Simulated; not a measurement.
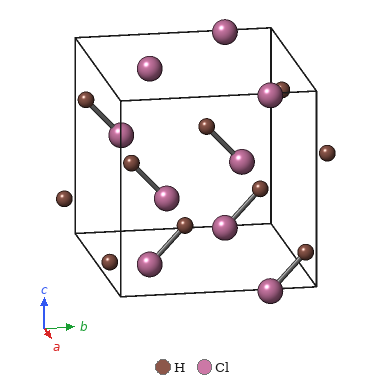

Ball-and-stick drawing of the structure, looking slightly off an axis. The lines enclose the conventional unit cell; boundary atoms appear with their images. Some neighbours outside the box are added. Cell: a = 6.08 Å, b = 5.00 Å, c = 5.09 Å, α = 90.00°, β = 90.00°, γ = 90.00°.

The structure was taken from a structure as deposited in the Crystallography Open Database. Earlier steps of the study may have refined or changed the cell and positions. It was the input of a calculation with the program.

Caption:

Answer. The solid is HCl. Space group: Cmc2_1 (No. 36). Lattice: base-centred orthorhombic. Cell content 4 H, 4 Cl; Z = 4. The neighbours of H is one Cl at about 1.3 Å. Cl bonds to one H at about 1.3 Å. The bonds build separate HCl groups.

Theory: DFT r2SCAN, scalar-relativistic, plane waves, PAW. Numerical settings: cutoff 500 eV, k-points about 0.31 Å⁻¹ apart, Gaussian smearing of 0.02 eV, no spin polarisation.

Metal or not?

Answer. An insulator at this level, with a gap of 6.55 eV, direct.

State the Bader charges by element.

Answer. H +0.37 e; Cl -0.37 e.

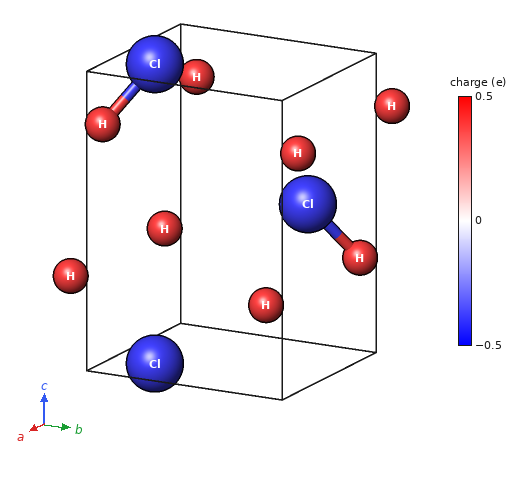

The atoms coloured by those charges. The run's cell of 4 atoms is drawn, so axes and origin can differ from the first picture.

Is this an equilibrium geometry for the method given?

Answer. No. The largest force is 0.30 eV/Å, on H. The pressure is -0.4 GPa, so the cell would contract.

The r2SCAN single point behind this (4 atoms in its input) took 86 s of wall time on one thread of Arm Neoverse V1. The command was `dft run input.yaml --threads 1 --pin off --max-ram 2560MiB --backend cpu --events-out ev --progress --plain --runs-dir out`. The host was shared, and the program was a development build.
